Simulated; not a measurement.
A series of calculations on SnPt

Part 1: Relaxation

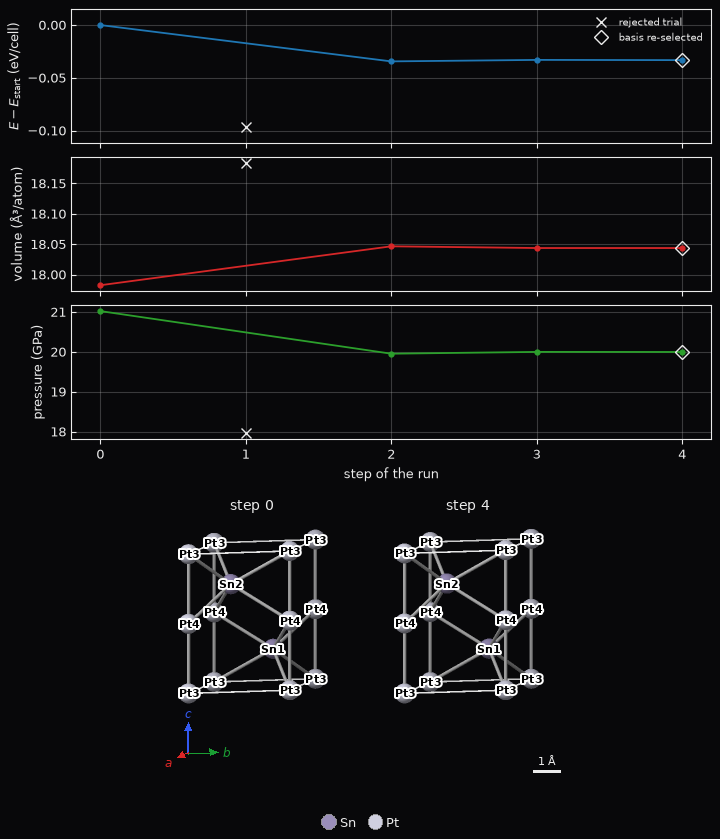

First and last geometry of a relaxation of solid SnPt (set up in P6_3/mmc), with the history of the run. The picture is a ball-and-stick view of the cell of the calculation, seen slightly off an axis.

Case: relaxed at 20 GPa.

Theory: DFT PBEsol, scalar-relativistic, plane waves, PAW.

Input file:
```yaml
crystal:
  lattice:
    - [3.9666866306, 0.0, 0.0]
    - [-1.9833433153, 3.435251391, 0.0]
    - [0.0, 0.0, 5.2786402279]
  atoms:
    - { symbol: Sn, position: [0.3333333333, 0.6666666667, 0.25] }
    - { symbol: Sn, position: [0.6666666667, 0.3333333333, 0.75] }
    - { symbol: Pt, position: [0.0, 0.0, 0.0] }
    - { symbol: Pt, position: [0.0, 0.0, 0.5] }
basis:
  ecutwfc: 420
kpoints:
  mp_grid: { grid: [12, 12, 8] }
hamiltonian:
  xc: pbesol
scf:
  occupations: { method: gaussian, width: 0.1 }
output:
  forces: true
  stress: true
  eigenvalues: true
relax:
  adjacent_minimum: "off"
  f_tol: 0.008
  max_steps: 50
  cell: { stress_tol: 0.08, p_target: 20.0 }
```

Launched with:
```bash
dft run input.yaml --threads 1 --pin off --max-ram 2560MiB --backend cpu --events-out ev --progress --plain --runs-dir out
```

Did the run converge, and what did it change?

It converged. No atom moves by more than 0.005 Å relative to the cell. The volume changes by +0.3 %, with a = b 3.967 → 3.962 Å (−0.1 %), c 5.279 → 5.309 Å (+0.6 %). Among the contacts that change: Pt3–Pt4 2.639 → 2.654 Å. The space group stays P6_3/mmc (No. 194). Over 2 accepted moves (4 points after the start) the energy falls by 33.2 meV per cell of the calculation. With the target pressure of 20 GPa, the enthalpy E + pV changes by −2.6 meV per cell of the calculation. All forces vanish by symmetry, so only the cell relaxes. The pressure goes from 21.02 to 20.00 GPa. The line search rejected the trial step at point 1 of the run, counted from 0. At 1 point the geometry stayed and the basis and grid were re-selected for the new cell (energy shift of 0.2 meV per cell of the calculation at most each time). The run took 110 s on 1 thread of Arm Neoverse N1 (shared host), peak memory 0.48 GiB.

| step | E − E(0), meV/atom | pressure, GPa | volume, Å³/atom | note |
| --- | --- | --- | --- | --- |
| 0 | 0.00 | 21.02 | 17.982 |  |
| 1 | -24.13 | 17.96 | 18.184 | rejected |
| 2 | -8.60 | 19.95 | 18.047 |  |
| 3 | -8.25 | 20.00 | 18.044 |  |
| 4 | -8.30 | 20.00 | 18.044 | same geometry, new basis |

Part 2: Relaxation

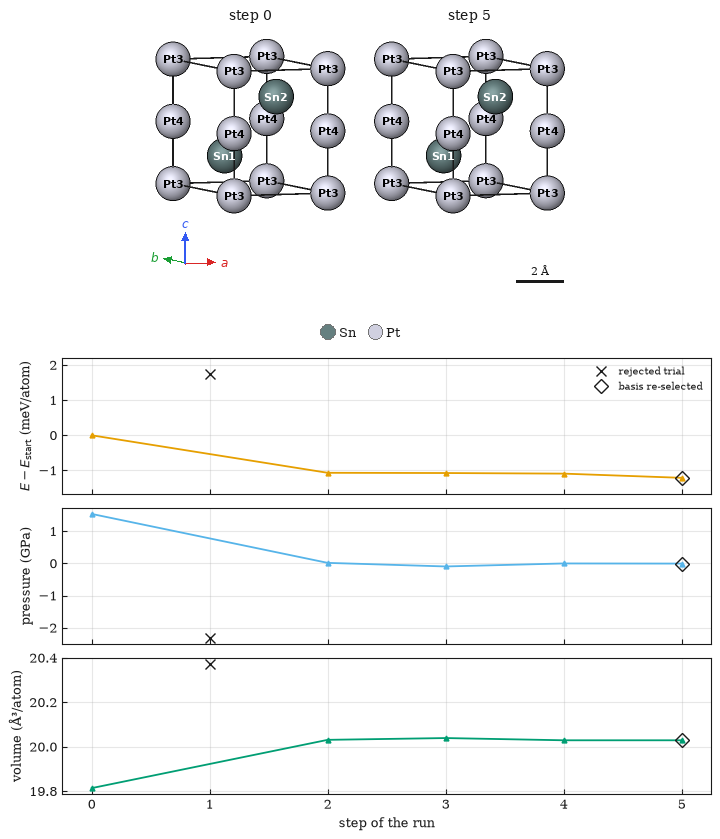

First and last geometry of a relaxation of crystalline SnPt (set up in P6_3/mmc), with the history of the run. A spheres-only model of the cell of the calculation, seen from a free direction.

These are results of an electronic-structure code, DFT PBEsol, scalar-relativistic, plane waves, PAW, not measurements.

Input
```yaml
crystal:
  lattice:
    - [4.1014014761, 0.0, 0.0]
    - [-2.0507007381, 3.5519178694, 0.0]
    - [0.0, 0.0, 5.4405]
  atoms:
    - { symbol: Sn, position: [0.3333333333, 0.6666666667, 0.25] }
    - { symbol: Sn, position: [0.6666666667, 0.3333333333, 0.75] }
    - { symbol: Pt, position: [0.0, 0.0, 0.0] }
    - { symbol: Pt, position: [0.0, 0.0, 0.5] }
basis:
  ecutwfc: 420
kpoints:
  mp_grid: { grid: [12, 12, 8] }
hamiltonian:
  xc: pbesol
scf:
  occupations: { method: gaussian, width: 0.1 }
output:
  forces: true
  stress: true
  eigenvalues: true
relax:
  adjacent_minimum: "off"
  f_tol: 0.005
  max_steps: 80
  cell: { stress_tol: 0.05 }
```

Run as
```bash
dft run input.yaml --threads 1 --pin off --max-ram 2560MiB --backend cpu --events-out ev --progress --plain --runs-dir out
```

What do the curves and the structures tell?

It converged. No atom moves by more than 0.005 Å relative to the cell. The drawn cell changes as follows: a = b 4.101 → 4.124 Å (+0.6 %), c 5.441 → 5.439 Å (0.0 %); the volume changes by +1.1 %. Some distances before and after: Sn1–Pt3 2.731 → 2.742 Å. The space group stays P6_3/mmc (No. 194). The energy falls by 1.2 meV per atom in 3 accepted moves (5 points after the start). All forces vanish by symmetry, so only the cell relaxes. Pressure: 1.54 GPa at the start and −0.01 GPa at the end. The line search rejected the trial step at point 1 of the run, counted from 0. At 1 point the geometry stayed and the basis and grid were re-selected for the new cell (energy shift of 0.1 meV per atom at most each time). The run took 2.3 min on 1 thread of Arm Neoverse N1, on a shared host, peak memory 0.5 GiB.

Part 3: A change

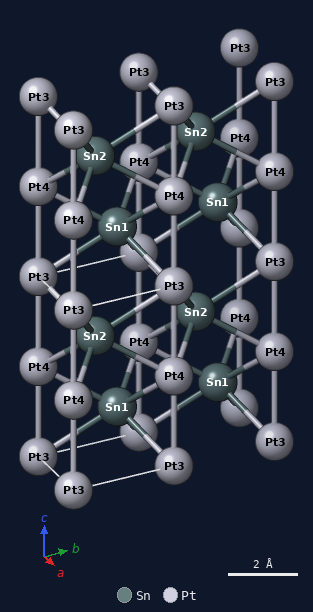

This is solid SnPt (set up in P6_3/mmc). Style: ball-and-stick. Shown: the cell of the calculation, repeated 1 × 2 × 2 with one cell outlined, slightly off an axis.

All numbers below come from an electronic-structure code, DFT PBEsol, scalar-relativistic, plane waves, PAW. Settings: plane-wave cutoff 420 eV; k-point mesh 12 × 12 × 8; occupations gaussian; smearing width 0.1 eV; no spin polarisation.

The variant: The crystal is put under a hydrostatic pressure of 40 GPa. Cell and atoms are relaxed at that pressure.

The input:
```yaml
crystal:
  lattice:
    - [3.861549078, 0.0, 0.0]
    - [-1.930774539, 3.3441995995, 0.0]
    - [0.0, 0.0, 5.173642804]
  atoms:
    - { symbol: Sn, position: [0.3333333333, 0.6666666667, 0.25] }
    - { symbol: Sn, position: [0.6666666667, 0.3333333333, 0.75] }
    - { symbol: Pt, position: [0.0, 0.0, 0.0] }
    - { symbol: Pt, position: [0.0, 0.0, 0.5] }
basis:
  ecutwfc: 420
kpoints:
  mp_grid: { grid: [12, 12, 8] }
hamiltonian:
  xc: pbesol
scf:
  occupations: { method: gaussian, width: 0.1 }
output:
  forces: true
  stress: true
  eigenvalues: true
relax:
  adjacent_minimum: "off"
  f_tol: 0.008
  max_steps: 50
  cell: { stress_tol: 0.08, p_target: 40.0 }
```

Run as
```bash
dft run input.yaml --threads 1 --pin off --max-ram 2560MiB --backend cpu --events-out ev --progress --plain --runs-dir out
```

Q: What is the effect?

A: The energy rises by 335 meV per atom. The pressure goes from 0.0 to 40.0 GPa. The drawn cell changes as follows: a = b 4.124 → 3.857 Å (−6.5 %), c 5.439 → 5.223 Å (−4.0 %); the volume changes by −16.0 %. The atoms keep their places relative to the cell (all moves are under 0.005 Å). Near-neighbour distances before and after: Pt–Sn 2.742 → 2.581 Å, Pt–Pt 2.720 → 2.612 Å. The space group stays P6_3/mmc (No. 194).

The changed structure in the same view:

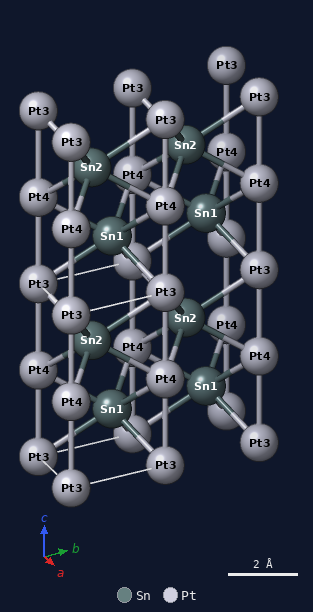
